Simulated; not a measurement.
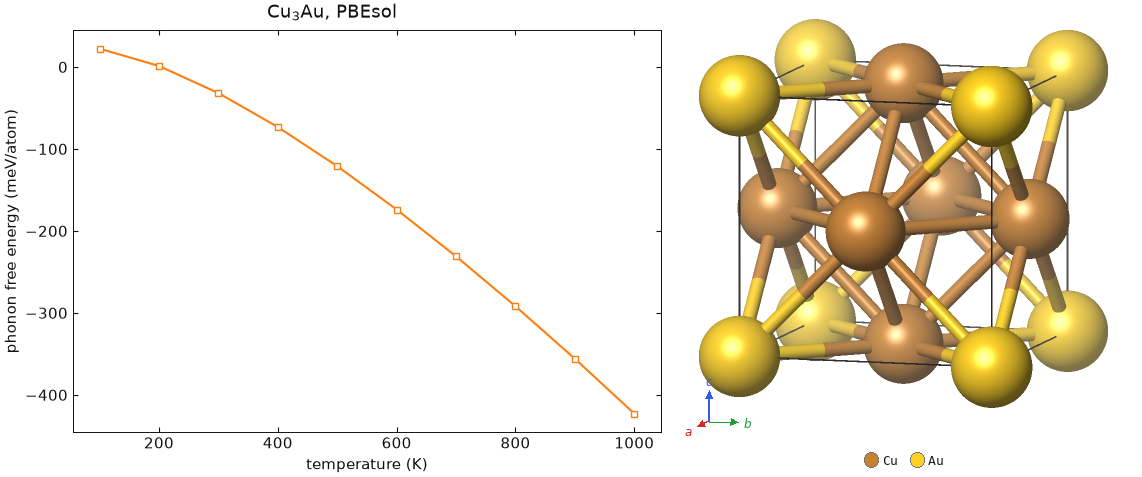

The figure shows the phonon free energy against temperature for Cu₃Au, space group Pm-3m (No. 221). The conventional cell is drawn beside the plot.

Cell as given: a = 3.712 Å, b = 3.712 Å, c = 3.712 Å, α = 90.00°, β = 90.00°, γ = 90.00°; 4 atoms.

How it was computed, with an electronic-structure code: plane-wave density functional theory, PAW datasets, Gaussian smearing 0.05 eV: harmonic lattice thermodynamics at fixed volume from displacements in the supercell given. Level: PBEsol, no spin polarisation.

PAW set soft_2; wave cutoff 420 eV; k mesh of unit cell 8×8×8; supercell (2, 2, 2).

How does the phonon free energy vary with temperature?

Answer. It falls from 22 meV/atom at temperature 100 K to −423 meV/atom at 1000 K.

What does the calculation give for the zero point phonon energy?

Answer. 27.2 meV/atom.

Caveats: a metal or a gap under 0.1 eV, low and unstable modes depend on mesh and smearing.

The PBEsol phonon run behind this took 6.4 min of wall time on 4 threads of Intel Xeon at 2.5 GHz (Skylake/Cascade Lake), with a peak memory of 4.5 GiB. The host was shared, so the time is rough. The program was a development build.
